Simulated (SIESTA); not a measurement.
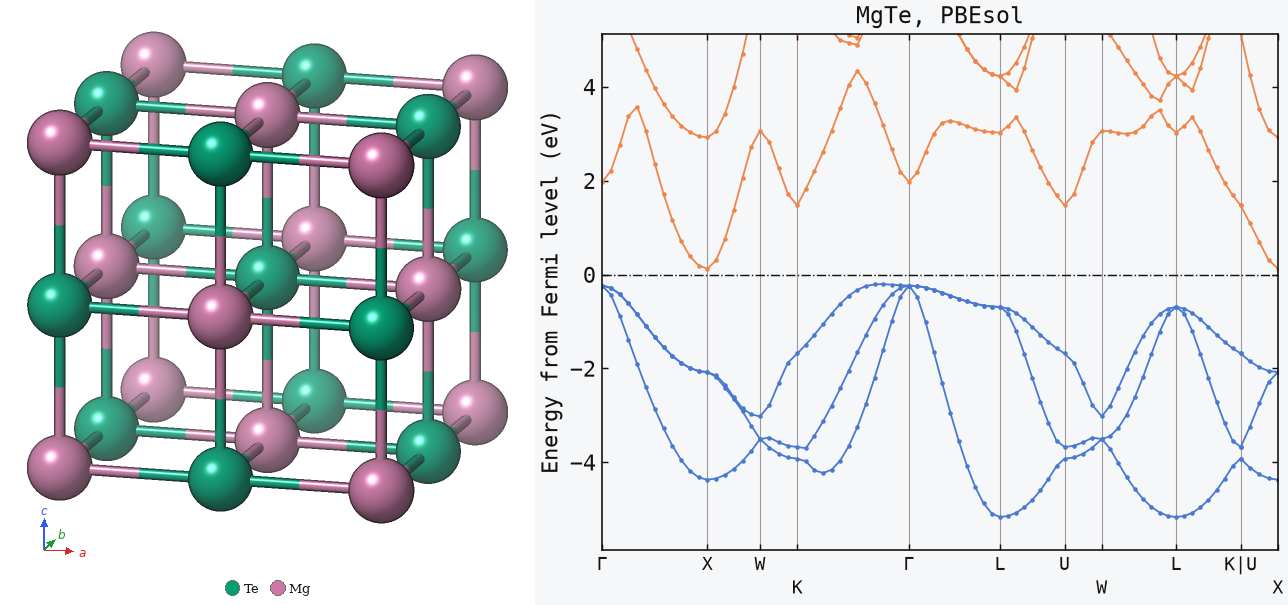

Band structure, beside the structure. Energies are counted from the Fermi level.

The material is rocksalt MgTe, space group Fm-3m (No. 225), 2 atoms in the primitive cell; cubic a = 5.945 Å.

Computed with SIESTA 5.4.2: PBEsol, PseudoDojo 0.4 standard (PBEsol files), no spin polarisation, no spin-orbit coupling, 8×8×8 k mesh, Fermi-Dirac smearing of 0.05 eV.

Read off the fundamental gap and say whether it is direct.

Answer. The material is gapped. The gap along this path is 0.33 eV and indirect, from the valence-band top between K and Γ to the conduction-band bottom at X; the smallest direct gap is 2.21 eV, at X. At Γ the top valence band lies only 0.03 eV lower.

How much do the top valence band and the lowest conduction band disperse along the path?

Answer. The top valence band spans 2.8 eV and the lowest conduction band 4.2 eV.

What are the direct gaps at X, U and L?

Answer. The direct gaps are 2.21 eV at X, 3.16 eV at U and 3.72 eV at L.

The basis of atomic orbitals isn't converged, which shifts gaps and empty levels. Spin-orbit coupling is left out, which matters for Te. LDA, GGA and most meta-GGA functionals understate gaps. The usual form of MgTe is wurtzite or NiAs-type.

The PBEsol band structure behind this (2 atoms in its input) needed 21 s on one thread of Arm Neoverse V2. Command: `siesta MgTe.fdf > MgTe.out 2>&1`. The host was shared with other jobs, which can slow a run.
